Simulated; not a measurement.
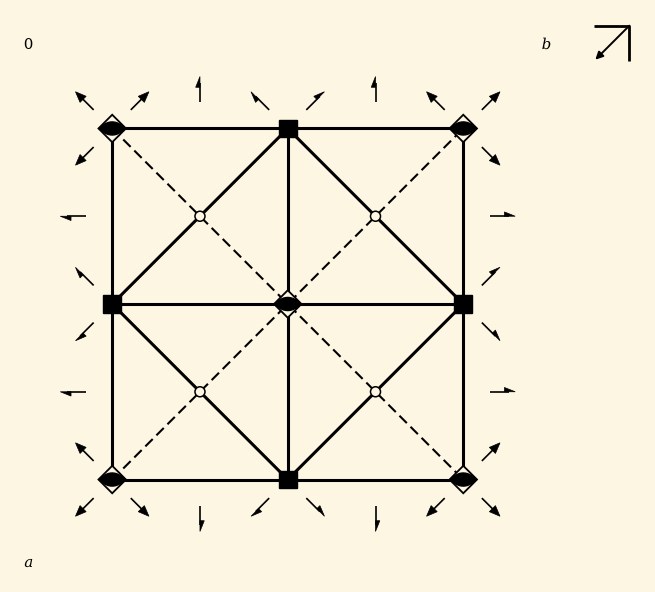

Symmetry elements of a space group, projected down c, computed from the operations of a computed or model structure of composition ZrSiTe.

Symbols follow the International Tables: origin at the upper left, the third axis towards the viewer; heavy, dashed, dotted, dash-dotted and dash-dot-dot lines are mirror, in-plane glide, out-of-plane glide, diagonal (n; with arrows d) and double (e) glide planes seen edge on; arrows at the rim are 2 (full head) and 2₁ (half head) axes in the plane; the corner sign is a plane parallel to the page; fractions are heights. Handed screw axes carry their printed symbol instead of tails.

Give the Hermann–Mauguin symbol and number.

No. 129, P4/nmm, origin choice 1; primitive tetragonal, point group 4/mmm, 16 general positions a cell.

List the elements shown.

−4 axes along c at (0, 0; inversion point at height 0), (1/2, 1/2; inversion point at height 0); 4 axes along c at (0, 1/2), (1/2, 0); inversion centres at (1/4, 1/4), (1/4, 3/4), (3/4, 1/4), (3/4, 3/4); in-plane glide planes holding c and [1 1 0] or [−1 1 0]; mirror planes holding c and [1 1 0] or [−1 1 0]; mirror planes normal to a, at x = 0, 1/2; mirror planes normal to b, at y = 0, 1/2; an n glide plane normal to c at height 0; 2 axes along [1 1 0] at height 0; 2 axes along [−1 1 0] at height 0; 2₁ axes along [1 1 0] at height 0; 2₁ axes along [−1 1 0] at height 0; 2₁ axes along a at height 0; 2₁ axes along b at height 0. Heights repeat every half period; positions are (a, b) fractions, modulo 1.

Write the general positions (in any order).

x, y, z
−y+1/2, x+1/2, z
−x, −y, z
y+1/2, −x+1/2, z
x+1/2, −y+1/2, −z
−y, −x, −z
−x+1/2, y+1/2, −z
y, x, −z
−x+1/2, −y+1/2, −z
y, −x, −z
x+1/2, y+1/2, −z
−y, x, −z
−x, y, z
y+1/2, x+1/2, z
x, −y, z
−y+1/2, −x+1/2, z

Time and hardware: the PBE+D3(BJ) fixed-volume relaxation behind this (6 atoms in its input) took 1.7 min (wall time) on one thread of Intel Xeon Platinum 8259CL (Skylake/Cascade Lake). Command: `dft run input.yaml --threads 1 --pin off --max-ram 2560MiB --backend cpu --events-out ev --progress --plain --runs-dir out`. The host was shared, and the program was a development build.
